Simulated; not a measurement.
Consider HgF (slab).

Input

```
crystal:
  lattice:
    - [3.8912972658, 0.0, 0.0]
    - [0.0, 3.8912972658, 0.0]
    - [0.0, 0.0, 23.3399679544]
  atoms:
    - { symbol: Hg, position: [0.5, 0.5, 0.3213372021] }
    - { symbol: F, position: [0.0, 0.0, 0.3537188333] }
    - { symbol: F, position: [0.5, 0.5, 0.4128123867] }
    - { symbol: Hg, position: [0.0, 0.0, 0.4451940178] }
    - { symbol: Hg, position: [0.0, 0.0, 0.5548059822] }
    - { symbol: F, position: [0.5, 0.5, 0.5871876133] }
    - { symbol: F, position: [0.0, 0.0, 0.6462811667] }
    - { symbol: Hg, position: [0.5, 0.5, 0.6786627979] }
basis:
  ecutwfc: 420
kpoints:
  mp_grid: { grid: [7, 7, 1] }
hamiltonian:
  xc: pbe
scf:
  occupations: { method: gaussian, width: 0.05 }
output:
  forces: true
  eigenvalues: true
  write_density: true
  write_potential: true
  elf: true
  volumetric_format: npy
efield:
  axis: 3
  dipole_correction: true
  ramp_width: 0.04
```

Command:

```sh
dft run input.yaml --threads 2 --pin off --max-ram 5632MiB --backend cpu --events-out ev --progress --plain --runs-dir out
```

Not relaxed (largest force component 0.9 eV/Å).

These are results of an electronic-structure code, DFT PBE, scalar-relativistic, plane waves, PAW, not measurements.

**Predict the valence pseudo-density and electron localisation function between the atoms.**

Hg–F (2.13 Å): ρ is about 0.61 e/Å³ halfway; the ELF peaks at about 0.80 in the valence shell of F, 0.6 Å from its nucleus, and drops to about 0.15 between the two atoms; no shared electron pair shows on this line.
Hg–Hg (2.56 Å): the density is about 0.57 e/Å³ at the midpoint; the ELF is about 0.35 at the midpoint.

**Does the calculation make it a metal, or give it a gap?**

It has no gap at the Fermi level at this level of theory.

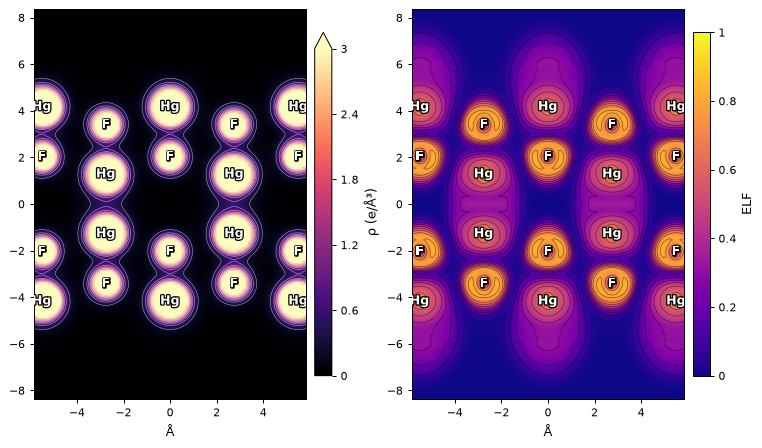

Computed valence pseudo-density and electron localisation function on the (11̄0) plane of the calculation cell, a cut from vacuum to vacuum, in this order. 

Core electrons are frozen (PAW), and the valence fields are smoothed inside the atomic spheres.

Run time: the PBE single point behind this (8 atoms in its input) needed 17 s on 2 threads of Arm Neoverse V1, with a peak memory of 0.63 GiB. The host was shared, and the program was a development build.
